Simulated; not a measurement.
# What a change does: single-point calculation on TiIn₁₂Ga₃N₁₆

System: TiIn₁₂Ga₃N₁₆ (defect cell, 32 atoms in the cell).
Method of the first run: DFT PBE, scalar-relativistic, plane waves, PAW, spin-polarised.

The structure derives from a Materials Project entry. Text and figures count atoms from 1; the logs count them from 0 in places.

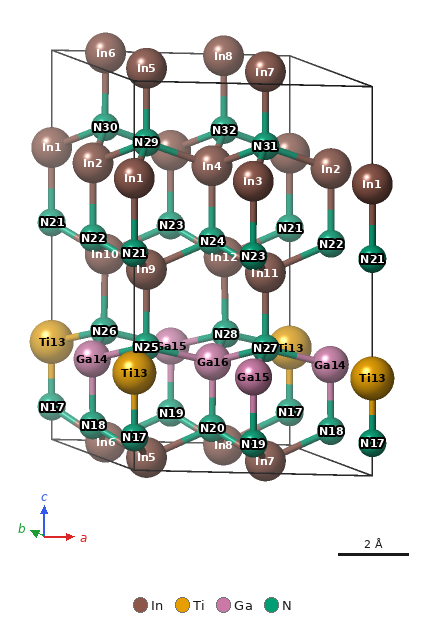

**Figure 1.** The structure as given in the input (ball-and-stick view of the cell of the calculation, seen slightly off an axis; atoms are numbered from 1 in the order of the input).

**Input, the first run**
```yaml
crystal:
  lattice:
    - [6.98576, 0.0, 0.0]
    - [-3.49288, 6.049846, 0.0]
    - [0.0, 0.0, 11.354861]
  atoms:
    - { symbol: In, position: [-0.00014653, 0.0006210975, 0.7497918382] }
    - { symbol: In, position: [3.51534e-05, 0.5007097989, 0.7498281467] }
    - { symbol: In, position: [0.4997674013, 0.0004422849, 0.7498358868] }
    - { symbol: In, position: [0.4997792389, 0.5007135258, 0.7498296626] }
    - { symbol: In, position: [0.1679625228, 0.3367939775, 0.0084260125] }
    - { symbol: In, position: [0.1679580215, 0.83253248, 0.0084343549] }
    - { symbol: In, position: [0.666536936, 0.3339485671, 0.0070628291] }
    - { symbol: In, position: [0.6637040665, 0.8325314202, 0.0084361137] }
    - { symbol: In, position: [0.1666413459, 0.3341871884, 0.4916323678] }
    - { symbol: In, position: [0.1666397737, 0.8338456691, 0.4916282429] }
    - { symbol: In, position: [0.6665269997, 0.3339545467, 0.4911787854] }
    - { symbol: In, position: [0.6662923279, 0.8338439618, 0.4916269488] }
    - { symbol: Ti, position: [-0.0001289066, 0.0006135014, 0.2502871551], spin: 0.2 }
    - { symbol: Ga, position: [-0.0041997936, 0.4985765615, 0.2464858229] }
    - { symbol: Ga, position: [0.5019142014, 0.0046622292, 0.246487559] }
    - { symbol: Ga, position: [0.5018968245, 0.4985538201, 0.2464904525] }
    - { symbol: "N", position: [-0.0001223903, 0.0006241428, 0.0841615506], spin: 0.2 }
    - { symbol: "N", position: [-0.0007524153, 0.5003008935, 0.0756196731] }
    - { symbol: "N", position: [0.500189873, 0.0012473359, 0.0756236335] }
    - { symbol: "N", position: [0.5001871824, 0.5002997168, 0.0756203937] }
    - { symbol: "N", position: [-0.000146928, 0.0006213216, 0.5574281244] }
    - { symbol: "N", position: [0.0006613033, 0.5010281737, 0.5570247064] }
    - { symbol: "N", position: [0.4994546071, -0.0001780776, 0.5570245203] }
    - { symbol: "N", position: [0.4994633172, 0.5010264865, 0.5570205673] }
    - { symbol: "N", position: [0.1628226249, 0.3265137234, 0.2939480163], spin: 0.2 }
    - { symbol: "N", position: [0.1628216793, 0.8376598359, 0.2939400297], spin: 0.2 }
    - { symbol: "N", position: [0.6665485632, 0.3339568775, 0.2967087886] }
    - { symbol: "N", position: [0.6739711729, 0.8376816406, 0.2939439618], spin: 0.2 }
    - { symbol: "N", position: [0.1663624427, 0.3336193587, 0.8181538351] }
    - { symbol: "N", position: [0.1663522003, 0.8341238599, 0.8181615723] }
    - { symbol: "N", position: [0.6665280172, 0.3339534375, 0.8161638063] }
    - { symbol: "N", position: [0.66686454, 0.8341243714, 0.8181642424] }
magnetization:
  spin_polarized: true
basis:
  ecutwfc: 420
  fft_grid_basis: typed
kpoints:
  mp_grid: { grid: [3, 3, 1] }
hamiltonian:
  xc: pbe
  pseudopotentials: { kind: paw }
scf:
  occupations: { method: gaussian, width: 0.05 }
output:
  forces: true
  stress: false
  eigenvalues: true
  bader: true
  write_density: true
  volumetric_format: npy
  populations: true
```

Command:
```bash
dft run input.yaml --threads 4 --pin off --max-ram 10240MiB --backend cpu --events-out ev --progress --plain --runs-dir out
```

Hardware: 4 threads of Arm Neoverse V2, 24 GiB of memory available, shared host.

**Output, shortened to warnings, some set-up lines, iterations and results (the first run)**
```
WARN: the starting moments were not kept: the SCF closed with an absolute magnetisation of 9.8e-5 μB, where they sum to 1 μB in size (5 sites). That is at most 0.1 of that sum. Measured as dr2_m measures the in/out step, that magnetisation stands 2.9e-10 eV from none, at or under the dr2_threshold of 1.0e-7 eV: it is no larger than a step whose dr2_m would equal this threshold. The system may …
Basis set: ecut = 420 eV, 9415 PW (Γ), exchange–correlation on 96×96×160 points (8 copies of the dense FFT grid, shifted against one another)
Symmetry: 1 space group operations
k-points: 5 of 9 (time reversal used)
Initial density: superposition of atomic densities (chi_scale 0.1, normalization cell, long waves kept (reshape's long-wave potential 0.27 eV rms))
[...]
SCF iter   1: F=—  HF=-87166.189623 eV  |F-HF|=—  |Δ(HF+E_count)|=         —  Δρ=3.83e-2 (↑3.83e-2 ↓3.82e-2)  dr2=3.83e1  dr2_m=9.08e-2  M=0.104 μB ∫|m|=0.159 μB  β_m=0.30  …
SCF iter   2: F=—  HF=-87162.935383 eV  |F-HF|=—  |Δ(HF+E_count)|=    3.25e0  Δρ=2.14e-2 (↑2.03e-2 ↓2.14e-2)  dr2=9.32e0  dr2_m=4.60e-2  M=0.119 μB ∫|m|=0.151 μB  β_m=0.43  …
SCF iter   3: F=—  HF=-87166.644390 eV  |F-HF|=—  |Δ(HF+E_count)|=    3.71e0  Δρ=1.22e-2 (↑1.11e-2 ↓1.22e-2)  dr2=2.75e0  dr2_m=8.97e-3  M=0.103 μB ∫|m|=0.118 μB  β_m=0.71  …
SCF iter   4: F=—  HF=-87167.860826 eV  |F-HF|=—  |Δ(HF+E_count)|=    1.22e0  Δρ=3.54e-3 (↑3.54e-3 ↓3.45e-3)  dr2=4.44e-1  dr2_m=4.11e-5  M=0.046 μB ∫|m|=0.052 μB  β_m=0.85  …
SCF iter   5: F=—  HF=-87167.988449 eV  |F-HF|=—  |Δ(HF+E_count)|=   1.28e-1  Δρ=1.41e-3 (↑1.41e-3 ↓1.41e-3)  dr2=8.98e-2  dr2_m=9.54e-6  M=0.027 μB ∫|m|=0.030 μB  β_m=0.85  …
[... 8 lines ...]
SCF iter  14: F=—  HF=-87167.986097 eV  |F-HF|=—  |Δ(HF+E_count)|=   4.47e-8  Δρ=1.07e-6 (↑9.39e-7 ↓1.07e-6)  dr2=1.19e-8  dr2_m=2.39e-9  M=0.000 μB ∫|m|=0.000 μB  β_m=0.88  …
SCF iter  15: F=—  HF=-87167.986097 eV  |F-HF|=—  |Δ(HF+E_count)|=   1.46e-8  Δρ=9.73e-7 (↑9.73e-7 ↓9.26e-7)  dr2=2.25e-8  dr2_m=5.16e-10  M=0.000 μB ∫|m|=0.000 μB  β_m=0.74  …
SCF iter  16: F=—  HF=-87167.986097 eV  |F-HF|=—  |Δ(HF+E_count)|=   2.50e-9  Δρ=4.74e-7 (↑4.74e-7 ↓3.87e-7)  dr2=3.93e-9  dr2_m=3.17e-10  M=0.000 μB ∫|m|=0.000 μB  β_m=0.87  …
SCF iter  17: F=-87167.986097 eV  HF=-87167.986097 eV  |F-HF|=3.93e-10  |Δ(HF+E_count)|=  3.93e-10  Δρ=2.35e-7 (↑1.71e-7 ↓2.35e-7)  dr2=4.94e-10  dr2_m=8.48e-11  M=0.000 μB …
SCF 1 converged in 17 iterations: F = -87167.986097 eV  dr2 = 4.94e-10
WARN: the starting moments were not kept: the SCF closed with an absolute magnetisation of 9.8e-5 μB, where they sum to 1 μB in size (5 sites). That is at most 0.1 of that sum. Measured as dr2_m measures the in/out step, that magnetisation stands 2.9e-10 eV from none, at or under the dr2_threshold …
SCF converged after 17 iterations
Magnetization: 0.0001 μB (143.5000 up, 143.5000 down)
Absolute magnetization: 0.0001 μB (∫|ρ↑−ρ↓|, with the PAW one-centre terms)
Spin contamination: 0.0000 ħ² per cell (⟨S²⟩ above its minimum at these occupations)
[...]
```

The second run used a changed input.

**The two runs side by side**

| quantity | the first run | the second run |
| --- | --- | --- |
| outcome | converged | converged |
| free energy per atom (eV) | −2723.9996 | −2724.3241 |
| energy per atom, smearing taken to zero (eV) | −2723.9993 | −2724.3241 |
| gap on the mesh (eV) | 0.00 | 0.08 |
| net moment of the cell (μB) | 0.00 | 0.00 |
| absolute moment of the cell (μB) | 0.00 | 0.00 |
| largest force (eV/Å) | 0.004 | 0.116 |
| SCF iterations | 17 | 14 |
| irreducible k-points | 5 | 5 |
| plane waves at Γ | 9415 | 9415 |
| wall time (shared host) | 2.7 min | 2.4 min |

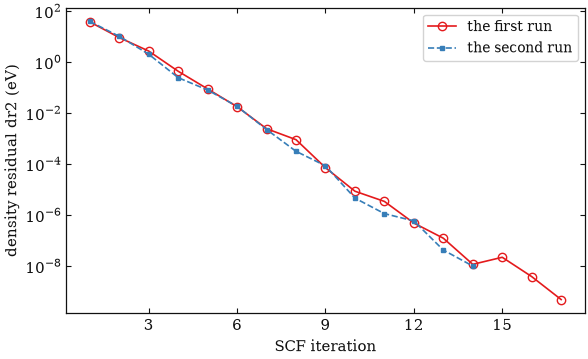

**Figure 2.** Convergence of the two runs: density residual dr2 against the SCF iteration. The first run takes 17 iterations in all, and the second run takes 14.

Which change of the input explains these differences?

The change (lines with − go, lines with + come):
```diff
+total_charge: 1
```

The total energies belong to different systems, so their difference says nothing on which is more stable or more accurate. A gap of 0.08 eV opens on the mesh, where the first run has none. The largest force goes from 0.004 to 0.116 eV/Å. A charged cell is computed with a uniform neutralising background, so its energy and pressure depend on the cell and aren't those of a real crystal. The SCF takes 14 iterations against 17.

**Output, shortened to warnings, some set-up lines, iterations and results (the second run)**
```
WARN: the starting moments were not kept: the SCF closed with an absolute magnetisation of 1.8e-6 μB, where they sum to 1 μB in size (5 sites). That is at most 0.1 of that sum. Measured as dr2_m measures the in/out step, that magnetisation stands 1.8e-13 eV from none, at or under the dr2_threshold of 1.0e-7 eV: it is no larger than a step whose dr2_m would equal this threshold. The system may …
Basis set: ecut = 420 eV, 9415 PW (Γ), exchange–correlation on 96×96×160 points (8 copies of the dense FFT grid, shifted against one another)
Symmetry: 1 space group operations
k-points: 5 of 9 (time reversal used)
Initial density: superposition of atomic densities (chi_scale 0.1, normalization cell, long waves kept (reshape's long-wave potential 0.27 eV rms))
[...]
SCF iter   1: F=—  HF=-87177.706078 eV  |F-HF|=—  |Δ(HF+E_count)|=         —  Δρ=4.07e-2 (↑4.05e-2 ↓4.07e-2)  dr2=3.98e1  dr2_m=9.53e-2  M=0.000 μB ∫|m|=0.095 μB  β_m=0.30  …
SCF iter   2: F=—  HF=-87173.864656 eV  |F-HF|=—  |Δ(HF+E_count)|=    3.84e0  Δρ=2.31e-2 (↑2.20e-2 ↓2.31e-2)  dr2=1.04e1  dr2_m=4.90e-2  M=0.000 μB ∫|m|=0.074 μB  β_m=0.43  …
SCF iter   3: F=—  HF=-87177.201784 eV  |F-HF|=—  |Δ(HF+E_count)|=    3.34e0  Δρ=1.11e-2 (↑1.03e-2 ↓1.11e-2)  dr2=2.07e0  dr2_m=8.58e-3  M=0.010 μB ∫|m|=0.040 μB  β_m=0.68  …
SCF iter   4: F=—  HF=-87178.307270 eV  |F-HF|=—  |Δ(HF+E_count)|=    1.11e0  Δρ=3.47e-3 (↑3.47e-3 ↓3.39e-3)  dr2=2.49e-1  dr2_m=2.24e-5  M=0.001 μB ∫|m|=0.009 μB  β_m=0.73  …
SCF iter   5: F=—  HF=-87178.351447 eV  |F-HF|=—  |Δ(HF+E_count)|=   4.42e-2  Δρ=1.95e-3 (↑1.95e-3 ↓1.94e-3)  dr2=8.16e-2  dr2_m=6.26e-6  M=0.001 μB ∫|m|=0.004 μB  β_m=0.74  …
[... 5 lines ...]
SCF iter  11: F=—  HF=-87178.372693 eV  |F-HF|=—  |Δ(HF+E_count)|=   5.78e-6  Δρ=7.08e-6 (↑7.08e-6 ↓6.98e-6)  dr2=1.16e-6  dr2_m=2.29e-10  M=0.000 μB ∫|m|=0.000 μB  β_m=0.81  …
SCF iter  12: F=—  HF=-87178.372693 eV  |F-HF|=—  |Δ(HF+E_count)|=   5.80e-7  Δρ=5.02e-6 (↑5.02e-6 ↓5.01e-6)  dr2=5.99e-7  dr2_m=6.39e-11  M=-0.000 μB ∫|m|=0.000 μB  β_m=0.68 …
SCF iter  13: F=—  HF=-87178.372693 eV  |F-HF|=—  |Δ(HF+E_count)|=   3.73e-8  Δρ=1.35e-6 (↑1.32e-6 ↓1.35e-6)  dr2=4.32e-8  dr2_m=1.02e-11  M=-0.000 μB ∫|m|=0.000 μB  β_m=0.84 …
SCF iter  14: F=-87178.372693 eV  HF=-87178.372693 eV  |F-HF|=6.27e-9  |Δ(HF+E_count)|=   2.45e-8  Δρ=6.58e-7 (↑6.53e-7 ↓6.58e-7)  dr2=1.02e-8  dr2_m=4.69e-13  M=0.000 μB …
SCF 1 converged in 14 iterations: F = -87178.372693 eV  dr2 = 1.02e-8
WARN: the starting moments were not kept: the SCF closed with an absolute magnetisation of 1.8e-6 μB, where they sum to 1 μB in size (5 sites). That is at most 0.1 of that sum. Measured as dr2_m measures the in/out step, that magnetisation stands 1.8e-13 eV from none, at or under the dr2_threshold …
SCF converged after 14 iterations
Magnetization: 0.0000 μB (143.0000 up, 143.0000 down)
Absolute magnetization: 0.0000 μB (∫|ρ↑−ρ↓|, with the PAW one-centre terms)
Spin contamination: 0.0000 ħ² per cell (⟨S²⟩ above its minimum at these occupations)
[...]
```

For both runs: Warnings: some starting moments were not kept. The k-point mesh is coarse for a cell of this size, so the results may not be converged.
